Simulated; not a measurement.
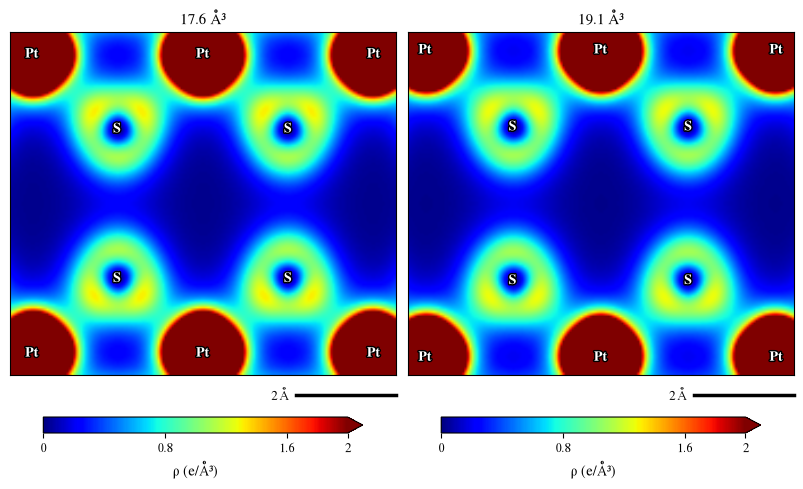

PtS. The valence pseudo-density of cells scaled evenly to different volumes (given per atom above each panel), on the (010) plane of each (indices in the axes of the cell below), at one length scale and on one colour scale.

A structure from a database of computed crystals, not necessarily the ambient phase.

Theory: Kohn-Sham DFT of a periodic cell, PBE, built-in PAW.

The density is the valence pseudo-density of a PAW calculation; it isn't the true density close to the nuclei.

The largest cell:

```
CELL_PARAMETERS angstrom
3.51760 0.00000 0.00000
0.00000 3.51760 0.00000
0.00000 0.00000 6.15680
ATOMIC_POSITIONS crystal
Pt 0.00000 0.50000 0.00000
Pt 0.50000 0.00000 0.50000
S 0.00000 0.00000 0.25000
S 0.00000 0.00000 0.75000
```

| volume (Å³/atom) | Pt–S contact in the plane (Å) | ρ at its midpoint (e/Å³) | pressure (GPa) | gap on the mesh (eV) | 
| --- | --- | --- | --- | --- |
| 17.55 | 2.274 | 0.809 | 13.6 | 0.76 | 
| 18.67 | 2.322 | ? | ? | ? | 
| 19.05 | 2.337 | 0.716 | −0.3 | 0.38 | 

**Estimate the missing row, and compare with the calculation.**

Over the known rows ln ρ falls by 1.94 per Å of Pt–S distance (the line through the two), which gives 0.737 e/Å³ at 2.322 Å; the calculation gives 0.738 e/Å³. For the pressure, a straight line in volume between the neighbouring rows gives 3.2 GPa; the calculation gives 2.6, lower because pressure rises ever faster on compression. For the gap on the mesh, a straight line in volume between the neighbouring rows gives 0.48 eV; the calculation gives 0.46.

Time and hardware: 3 timed runs behind this (PBE single point; inputs of 4 atoms) needed 2.8 to 3.1 s of wall time each, on 2 threads of Arm Neoverse V1. Launch command: `dft run input.yaml --threads 2 --pin off --max-ram 5120MiB --backend cpu --events-out ev --progress --plain --runs-dir out`. The hosts were shared, so the times are rough. The program was a development build.
